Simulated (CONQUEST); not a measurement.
## Run report: ZrSe2, converge calculation (part 2 of 2)

Continued. System: ZrSe2 (P-3m1, 162 atoms in the cell). Method: Kohn-Sham DFT of a periodic cell, PBE, PseudoDojo NC PBE, no spin polarisation (CONQUEST 1.3); 1×1×1 k-mesh, fermi-dirac of 0.05 eV. The structure derives from an entry of the Crystallography Open Database. It belongs to a series of runs on one base structure; here: supercell = 3. The settings are looser than a standard set-up, so the numbers are not reference values.

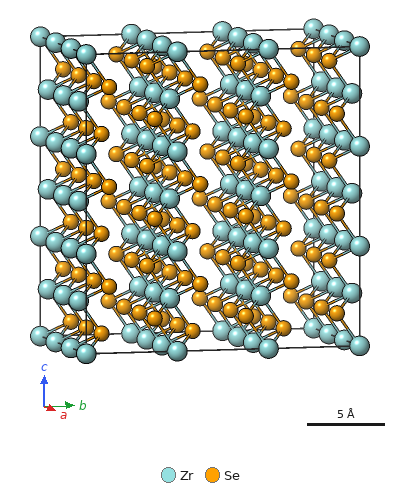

Fig. 1: The structure as given in the input (ball-and-stick view of the cell of the calculation, seen slightly off an axis).

Output, continued
```
          Total number of electrons        :      2376.001494922932125
    PulayMixSC: Pulay iteration     8 residual:              0.76132E-05
          Harris-Foulkes Energy            :    -15828.177165972063449 Ha
          GroundState Energy (E-(1/2)TS)   :    -15828.180805973946917 Ha
          Free Energy (E-TS)               :    -15828.184445975832205 Ha
          DFT Total Energy                 :    -15828.176950778122773 Ha
          Total number of electrons        :      2376.001554352266339
    PulayMixSC: Pulay iteration     9 residual:              0.65863E-05
          Harris-Foulkes Energy            :    -15828.177413954319491 Ha
          GroundState Energy (E-(1/2)TS)   :    -15828.181079375006448 Ha
          Free Energy (E-TS)               :    -15828.184744795693405 Ha
          DFT Total Energy                 :    -15828.177237573114326 Ha
          Total number of electrons        :      2376.001699686402389
    PulayMixSC: Pulay iteration    10 residual:              0.52236E-05
          Harris-Foulkes Energy            :    -15828.177554660584065 Ha
          GroundState Energy (E-(1/2)TS)   :    -15828.181184223869423 Ha
          Free Energy (E-TS)               :    -15828.184813787154781 Ha
          DFT Total Energy                 :    -15828.177579796016289 Ha
          Total number of electrons        :      2376.001707084178634
    PulayMixSC: Pulay iteration    11 residual:              0.31382E-05
          Harris-Foulkes Energy            :    -15828.177696743103297 Ha
          GroundState Energy (E-(1/2)TS)   :    -15828.181314376715818 Ha
          Free Energy (E-TS)               :    -15828.184932010330158 Ha
          DFT Total Energy                 :    -15828.177568064420484 Ha
          Total number of electrons        :      2376.001689445541615
    PulayMixSC: Pulay iteration    12 residual:              0.25537E-05
          Harris-Foulkes Energy            :    -15828.177861918578856 Ha
          GroundState Energy (E-(1/2)TS)   :    -15828.181490136825232 Ha
          Free Energy (E-TS)               :    -15828.185118355071609 Ha
          DFT Total Energy                 :    -15828.177521456334944 Ha
          Total number of electrons        :      2376.001682602575784
    PulayMixSC: Pulay iteration    13 residual:              0.20629E-05
          Harris-Foulkes Energy            :    -15828.177582834454370 Ha
          GroundState Energy (E-(1/2)TS)   :    -15828.181272892761626 Ha
          Free Energy (E-TS)               :    -15828.184962951067064 Ha
          DFT Total Energy                 :    -15828.177578983439162 Ha
          Total number of electrons        :      2376.001666842349550
    PulayMixSC: Pulay iteration    14 residual:              0.74442E-06
    PulayMixSC: Reached SCF tolerance of  0.74442E-06 after     14 iterations
      | Number of electrons      =      2376.001667
      |* band energy as 2Tr[K.H] =     -3018.528957191149857 Ha
      |  screened ion-ion energy =    -11931.491975287332025 Ha
      |  Ha correction           =        -8.016387339753578 Ha
      |  XC correction           =      -870.137276799362780 Ha
      | GS Energy as E-(1/2)TS   =    -15828.181272892761626 Ha
      | Free Energy as E-TS      =    -15828.184962951067064 Ha
      |* Harris-Foulkes energy   =    -15828.177582834454370 Ha
      |* DFT total energy        =    -15828.177578983439162 Ha
      |  estimated accuracy      =        -0.000003851015208 Ha

    force: Forces on atoms (Ha/a0)
    force:  Atom   X              Y              Z
    force:     1   0.0000000000   0.0000000000  -0.0000000000
    force:     2   0.0000000000   0.0000000010  -0.0001388604
    force:     3   0.0000000000  -0.0000000009   0.0001388603
    force:     4  -0.0001441499   0.0000052908  -0.0000000003
    force:     5  -0.0000988045   0.0000036310  -0.0001011132
    force:     6  -0.0000988046   0.0000036293   0.0001011125
    force:     7  -0.0001441499  -0.0000052871   0.0000000003
    force:     8  -0.0000988045  -0.0000036260  -0.0001011126
    force:     9  -0.0000988045  -0.0000036279   0.0001011131
    force:    10  -0.0000747173  -0.0000000010   0.0001202564
    force:    11  -0.0000000058  -0.0000000001   0.0000000000
    force:    12  -0.0000747156   0.0000000008  -0.0001202563
    force:    13  -0.0001089026   0.0000033415   0.0000932106
    force:    14  -0.0001469152   0.0000045081   0.0000000000
    force:    15  -0.0001089025   0.0000033440  -0.0000932105
    force:    16  -0.0001089071  -0.0000033457   0.0000932108
    force:    17  -0.0001469202  -0.0000045095   0.0000000002
    force:    18  -0.0001089070  -0.0000033444  -0.0000932104
    force:    19   0.0000000046   0.0000000000  -0.0000000000
    force:    20  -0.0000694282   0.0000000010  -0.0001202564
    force:    21  -0.0000694273  -0.0000000009   0.0001202563
    force:    22  -0.0001413832   0.0000045064  -0.0000000001
    force:    23  -0.0001047982   0.0000033433  -0.0000932107
    force:    24  -0.0001047984   0.0000033414   0.0000932105
    force:    25  -0.0001413891  -0.0000045065  -0.0000000001
    force:    26  -0.0001048042  -0.0000033414  -0.0000932107
    force:    27  -0.0001048044  -0.0000033434   0.0000932105
    force:    28   0.0000000001  -0.0000000009   0.0001388603
    force:    29   0.0000000001   0.0000000000  -0.0000000000
    force:    30   0.0000000000   0.0000000010  -0.0001388604
    force:    31  -0.0000988042   0.0000036258   0.0001011126
    force:    32  -0.0001441493   0.0000052868  -0.0000000002
    force:    33  -0.0000988055   0.0000036276  -0.0001011131
    force:    34  -0.0000988042  -0.0000036281   0.0001011130
    force:    35  -0.0001441493  -0.0000052879   0.0000000001
    force:    36  -0.0000988054  -0.0000036271  -0.0001011127
    force:    37  -0.0000000052  -0.0000000001   0.0000000001
    force:    38  -0.0000747185   0.0000000008  -0.0001202563
    force:    39  -0.0000747175  -0.0000000010   0.0001202565
    force:    40  -0.0001469152   0.0000045059  -0.0000000000
    force:    41  -0.0001089022   0.0000033428  -0.0000932106
    force:    42  -0.0001089024   0.0000033409   0.0000932105
    force:    43  -0.0001469202  -0.0000045099   0.0000000002
    force:    44  -0.0001089068  -0.0000033449  -0.0000932104
    force:    45  -0.0001089070  -0.0000033464   0.0000932108
    force:    46  -0.0000694270  -0.0000000009   0.0001202563
    force:    47   0.0000000046   0.0000000000  -0.0000000000
    force:    48  -0.0000694259   0.0000000010  -0.0001202564
    force:    49  -0.0001047987   0.0000033412   0.0000932104
    force:    50  -0.0001413838   0.0000045061  -0.0000000002
    force:    51  -0.0001047985   0.0000033433  -0.0000932107
    force:    52  -0.0001048046  -0.0000033432   0.0000932105
    force:    53  -0.0001413896  -0.0000045071  -0.0000000001
    force:    54  -0.0001048050  -0.0000033415  -0.0000932106
    force:    55   0.0000000000  -0.0110840906  -0.0000891384
    force:    56   0.0000000000  -0.0110840903  -0.0000891382
    force:    57   0.0000000000  -0.0110840914  -0.0000891390
    force:    58  -0.0000001165  -0.0110840557  -0.0000891384
    force:    59  -0.0000001165  -0.0110840563  -0.0000891383
    force:    60  -0.0000001229  -0.0110840590  -0.0000891390
    force:    61  -0.0000001164  -0.0110841190  -0.0000891384
    force:    62  -0.0000001164  -0.0110841174  -0.0000891382
    force:    63  -0.0000001229  -0.0110841199  -0.0000891390
    force:    64  -0.0000000427  -0.0110840919  -0.0000891391
    force:    65  -0.0000000422  -0.0110840911  -0.0000891385
    force:    66  -0.0000000638  -0.0110840909  -0.0000891383
    force:    67  -0.0000001354  -0.0110840873  -0.0000891392
    force:    68  -0.0000001420  -0.0110840844  -0.0000891386
    force:    69  -0.0000001411  -0.0110840863  -0.0000891384
    force:    70  -0.0000001349  -0.0110841138  -0.0000891391
    force:    71  -0.0000001415  -0.0110841133  -0.0000891385
    force:    72  -0.0000001420  -0.0110841137  -0.0000891384
    force:    73  -0.0000000286  -0.0110840912  -0.0000891384
    force:    74  -0.0000000327  -0.0110840909  -0.0000891382
    force:    75  -0.0000000463  -0.0110840920  -0.0000891390
    force:    76  -0.0000001384  -0.0110840692  -0.0000891385
    force:    77  -0.0000001332  -0.0110840693  -0.0000891384
    force:    78  -0.0000001307  -0.0110840700  -0.0000891391
    force:    79  -0.0000001417  -0.0110840951  -0.0000891385
    force:    80  -0.0000001477  -0.0110840948  -0.0000891383
    force:    81  -0.0000001441  -0.0110840970  -0.0000891391
    force:    82   0.0000000000  -0.0110840913  -0.0000891390
    force:    83   0.0000000000  -0.0110840905  -0.0000891384
    force:    84   0.0000000000  -0.0110840903  -0.0000891382
    force:    85  -0.0000001034  -0.0110840608  -0.0000891390
    force:    86  -0.0000001129  -0.0110840600  -0.0000891384
    force:    87  -0.0000001124  -0.0110840598  -0.0000891383
    force:    88  -0.0000001034  -0.0110841039  -0.0000891390
    force:    89  -0.0000001129  -0.0110841035  -0.0000891384
    force:    90  -0.0000001124  -0.0110841021  -0.0000891382
    force:    91  -0.0000000432  -0.0110840911  -0.0000891385
    force:    92  -0.0000000439  -0.0110840909  -0.0000891383
    force:    93  -0.0000000689  -0.0110840919  -0.0000891391
    force:    94  -0.0000001457  -0.0110840719  -0.0000891385
    force:    95  -0.0000001462  -0.0110840717  -0.0000891384
    force:    96  -0.0000001373  -0.0110840720  -0.0000891391
    force:    97  -0.0000001504  -0.0110841156  -0.0000891385
    force:    98  -0.0000001463  -0.0110841156  -0.0000891384
    force:    99  -0.0000001375  -0.0110841159  -0.0000891391
    force:   100  -0.0000000339  -0.0110840919  -0.0000891389
    force:   101  -0.0000000297  -0.0110840911  -0.0000891383
    force:   102  -0.0000000513  -0.0110840909  -0.0000891382
    force:   103  -0.0000001276  -0.0110840696  -0.0000891392
    force:   104  -0.0000001302  -0.0110840693  -0.0000891386
    force:   105  -0.0000001307  -0.0110840685  -0.0000891384
    force:   106  -0.0000001386  -0.0110840962  -0.0000891391
    force:   107  -0.0000001383  -0.0110840962  -0.0000891385
    force:   108  -0.0000001440  -0.0110840950  -0.0000891383
    force:   109  -0.0000001127   0.0110841237   0.0000891390
    force:   110  -0.0000001142   0.0110841229   0.0000891382
    force:   111  -0.0000001204   0.0110841227   0.0000891384
    force:   112  -0.0000001127   0.0110840612   0.0000891390
    force:   113  -0.0000001142   0.0110840612   0.0000891383
    force:   114  -0.0000001204   0.0110840600   0.0000891384
    force:   115  -0.0000000001   0.0110840913   0.0000891390
    force:   116  -0.0000000001   0.0110840903   0.0000891382
    force:   117  -0.0000000001   0.0110840905   0.0000891384
    force:   118  -0.0000001550   0.0110840937   0.0000891383
    force:   119  -0.0000001492   0.0110840938   0.0000891385
    force:   120  -0.0000001456   0.0110840951   0.0000891391
    force:   121  -0.0000001443   0.0110840662   0.0000891384
    force:   122  -0.0000001487   0.0110840669   0.0000891385
    force:   123  -0.0000001535   0.0110840676   0.0000891391
    force:   124  -0.0000000654   0.0110840909   0.0000891383
    force:   125  -0.0000000818   0.0110840912   0.0000891384
    force:   126  -0.0000000437   0.0110840920   0.0000891390
    force:   127  -0.0000001362   0.0110841124   0.0000891391
    force:   128  -0.0000001273   0.0110841106   0.0000891383
    force:   129  -0.0000001303   0.0110841118   0.0000891385
    force:   130  -0.0000001499   0.0110840855   0.0000891391
    force:   131  -0.0000001419   0.0110840846   0.0000891384
    force:   132  -0.0000001447   0.0110840849   0.0000891386
    force:   133  -0.0000000538   0.0110840919   0.0000891390
    force:   134  -0.0000000371   0.0110840909   0.0000891383
    force:   135  -0.0000000562   0.0110840911   0.0000891384
    force:   136  -0.0000001004   0.0110841185   0.0000891382
    force:   137  -0.0000001150   0.0110841177   0.0000891384
    force:   138  -0.0000001150   0.0110841198   0.0000891390
    force:   139  -0.0000001004   0.0110840759   0.0000891383
    force:   140  -0.0000001150   0.0110840762   0.0000891385
    force:   141  -0.0000001150   0.0110840764   0.0000891391
    force:   142  -0.0000000001   0.0110840903   0.0000891382
    force:   143  -0.0000000001   0.0110840905   0.0000891384
    force:   144  -0.0000000001   0.0110840914   0.0000891390
    force:   145  -0.0000001513   0.0110841101   0.0000891391
    force:   146  -0.0000001432   0.0110841094   0.0000891383
    force:   147  -0.0000001465   0.0110841077   0.0000891385
    force:   148  -0.0000001534   0.0110840660   0.0000891391
    force:   149  -0.0000001494   0.0110840642   0.0000891384
    force:   150  -0.0000001497   0.0110840653   0.0000891385
    force:   151  -0.0000000605   0.0110840920   0.0000891390
    force:   152  -0.0000000442   0.0110840909   0.0000891383
    force:   153  -0.0000000629   0.0110840912   0.0000891385
    force:   154  -0.0000001351   0.0110841106   0.0000891383
    force:   155  -0.0000001308   0.0110841112   0.0000891385
    force:   156  -0.0000001247   0.0110841121   0.0000891391
    force:   157  -0.0000001544   0.0110840836   0.0000891385
    force:   158  -0.0000001499   0.0110840842   0.0000891386
    force:   159  -0.0000001493   0.0110840851   0.0000891392
    force:   160  -0.0000000559   0.0110840909   0.0000891383
    force:   161  -0.0000000739   0.0110840911   0.0000891384
    force:   162  -0.0000000370   0.0110840919   0.0000891390

    force: Maximum force :        0.01108412(Ha/a0) on atom       109 in y direction
    force: Force Residual:        0.00905074 Ha/a0
    force: Total stress:         -4.75032085     0.00000127     0.00000009 GPa
                            -0.00000101    -2.45707623     0.13092065
                             0.00000000     0.13092066    -4.50480869
    force: Average pressure:      3.90406859 GPa

    force: Finished force
    get_E_and_F: Change in energy during last step of electronic optimisation:  0.27908E-03

    BIBLIOGRAPHY: Please consider citing the following references in the conquest.bib file

    CONQUEST:         Bowler2002pt, Miyazaki2004, Nakata2020
    Basis:            Bowler2019
    DM:               Bowler:2006xr
    Pseudopotentials: Hamann2013, Bowler2019
    XC functional:    Perdew1996
```

The command was `OMP_NUM_THREADS=1 Conquest`.
